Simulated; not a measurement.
# Calculations on AlP

**1. A change**

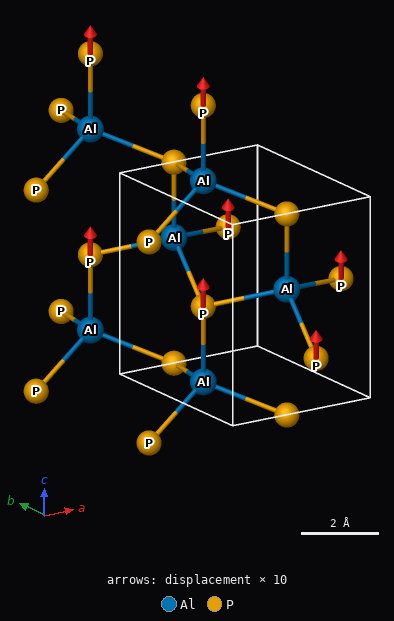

A symmetric starting cell of AlP. The red arrows show how the atoms are displaced, magnified 10 times. A ball-and-stick model of the cell of the calculation, repeated 1 × 2 × 1 with one cell outlined, seen from a free direction.

These are results of DFT PBEsol, scalar-relativistic, plane waves, PAW, not measurements. Set-up: plane-wave cutoff 420 eV; k-point mesh 9 × 9 × 4; occupations gaussian; smearing width 0.02 eV; no spin polarisation.

### What was done to the structure, and with what result?

A single atom, P, is moved by 0.09 Å along +c. No relaxation follows. The starting cell wasn't computed here and needn't be at equilibrium, so the pressure needn't be due to the change alone. The pressure is 0.0 GPa (not all of it need come from the change, since the unchanged cell can be under pressure at this level too). The principal stresses (compression positive) are −1.5 GPa along c and 0.8 GPa across it. The largest force is 0.94 eV/Å, on a P atom. The forces mostly point back along the displacements (cosine −0.86). Among the bonded contacts that change: Al–P 2.370 → 2.339 to 2.467 Å. The space group (tolerance 0.01 Å) goes from P6_3mc (No. 186) to P3m1 (No. 156).

**2. A change**

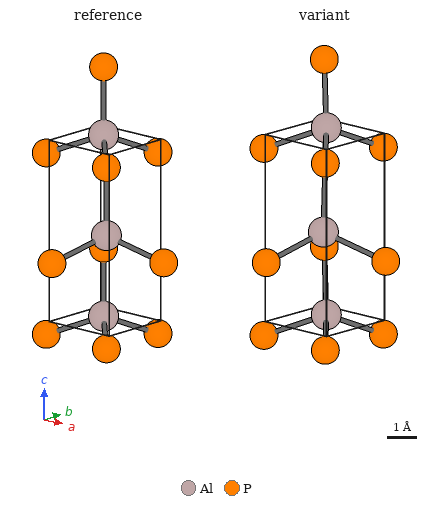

Left: a symmetric starting cell of AlP. Right: the same structure after one change, at the same scale. A ball-and-stick model of the cell of the calculation, seen from a free direction.

Computed with DFT PBEsol, scalar-relativistic, plane waves, PAW. Settings: plane-wave cutoff 420 eV; k-point mesh 9 × 9 × 4; occupations gaussian; smearing width 0.02 eV; no spin polarisation.

Question: What was changed?

Answer: The cell is strained by +8.6 % along [1 2 0], +3.1 % along c, +2.1 % along a (volume +14.4 %) and atoms are displaced by up to 0.09 Å (root mean square over those that move 0.06 Å) relative to the cell. No relaxation follows. The starting cell wasn't computed here and needn't be at equilibrium, so the pressure needn't be due to the change alone.

Question: And its effect?

Answer: Near-neighbour distances before and after: Al–P 2.370 → 2.397 to 2.517 Å. The space group (tolerance 0.01 Å) goes from P6_3mc (No. 186) to Cmc2_1 (No. 36). The pressure is −8.7 GPa (not all of it need come from the change, since the unchanged cell can be under pressure at this level too). The principal stresses (compression positive) are −6.0 GPa along c, −7.5 GPa along a, −12.7 GPa along [1 2 0]. The largest forces, 0.67 eV/Å, act on 2 Al atoms of the calculation's cell. The forces mostly point back along the displacements (cosine −0.75).

**3. Distortion**

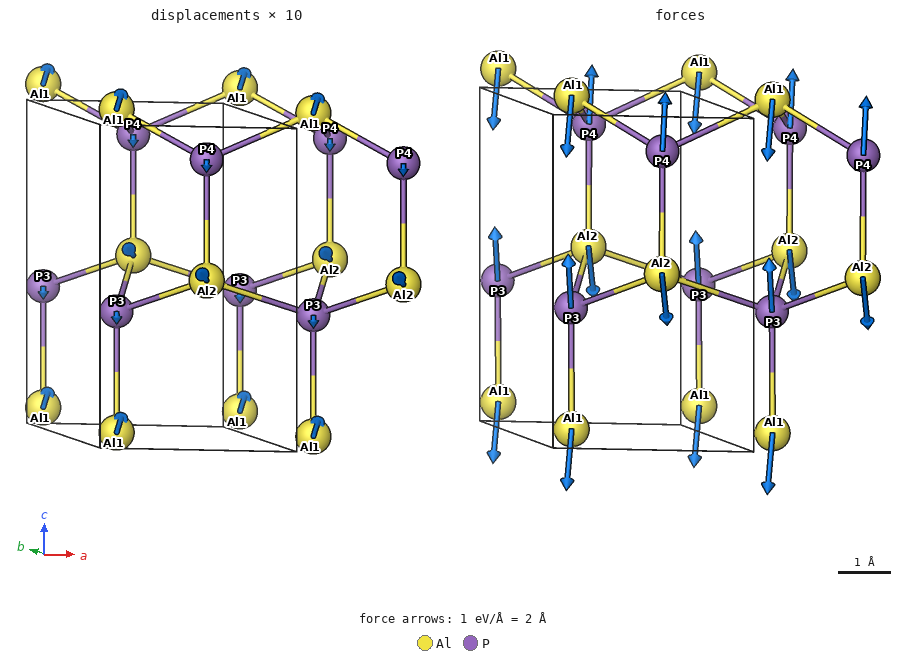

Left: a symmetric starting cell of AlP, with blue arrows for the displacements applied to it (without the part that the change of the cell carries along). Right: the displaced structure with the computed forces. Besides, the cell is strained by +8.6 % along [1 2 0], +3.1 % along c, +2.1 % along a (volume +14.4 %). Style: ball-and-stick. Shown: the cell of the calculation, repeated 2 × 2 × 1 with one cell outlined, slightly off an axis.

The calculation used DFT PBEsol, scalar-relativistic, plane waves, PAW. (plane-wave cutoff 420 eV; k-point mesh 9 × 9 × 4; occupations gaussian; smearing width 0.02 eV; no spin polarisation)

**How do the forces relate to the distortion?**

Atoms are displaced by up to 0.09 Å (root mean square over those that move 0.06 Å) relative to the cell: Al1 0.09 Å roughly along [1 3 1], P4 0.03 Å along −c. No relaxation follows. The starting cell wasn't computed here and needn't be at equilibrium, so the pressure needn't be due to the change alone. The pressure is −8.7 GPa (not all of it need come from the change, since the unchanged cell can be under pressure at this level too). The principal stresses (compression positive) are −6.0 GPa along c, −7.5 GPa along a, −12.7 GPa along [1 2 0]. The largest forces, 0.67 eV/Å, act on Al1 and Al2; on Al1 it points along [−1 −2 −2]. The forces mostly point back along the displacements (cosine −0.75). Near-neighbour distances before and after: Al–P 2.370 → 2.397 to 2.517 Å. The space group (tolerance 0.01 Å) goes from P6_3mc (No. 186) to Cmc2_1 (No. 36).

**4. Distortion**

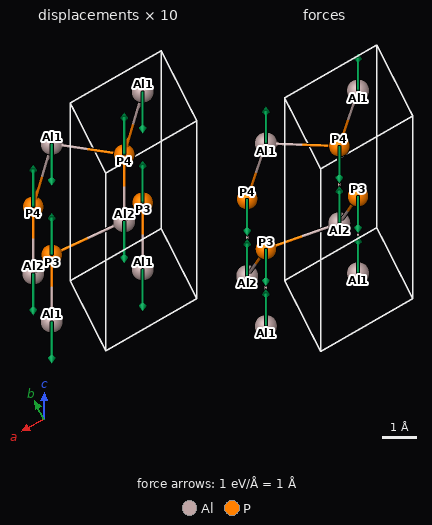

Left: a symmetric starting cell of AlP, with green arrows for the displacements applied to it (without the part that the change of the cell carries along). Right: the displaced structure with the computed forces. Besides, the cell is strained by +2.8 % along c and +1.3 % across it (volume +5.3 %). A ball-and-stick model of the cell of the calculation, repeated 2 × 1 × 1 with one cell outlined, seen from a free direction.

Theory: DFT PBEsol, scalar-relativistic, plane waves, PAW. Settings: plane-wave cutoff 420 eV; k-point mesh 9 × 9 × 4; occupations gaussian; smearing width 0.02 eV; no spin polarisation.

Question: How do the forces relate to the distortion?

Answer: Atoms are displaced by 0.15 Å relative to the cell: Al1 0.15 Å along −c, P3 0.15 Å along +c. No relaxation follows. The starting cell wasn't computed here and needn't be at equilibrium, so the pressure needn't be due to the change alone. Near-neighbour distances before and after: Al–P 2.370 → 2.315 to 2.751 Å. The space group stays P6_3mc (No. 186). The pressure is −1.8 GPa (not all of it need come from the change, since the unchanged cell can be under pressure at this level too). The principal stresses (compression positive) are −7.8 GPa along c and 1.3 GPa across it. The largest forces, 1.4 eV/Å, act on Al1, Al2, P3 and P4; on Al1 it points along +c. The forces point straight back along the displacements (cosine −1.00).

Timing: 3 timed runs behind this (PBEsol single point; inputs of 4 atoms) took 6.8 to 19 s of wall time each, on one thread (processor not recorded). Launch command: `dft run input.yaml --threads 1 --pin off --max-ram 1331MiB --backend cpu --events-out ev --progress --plain --runs-dir out`. The program was a development build.
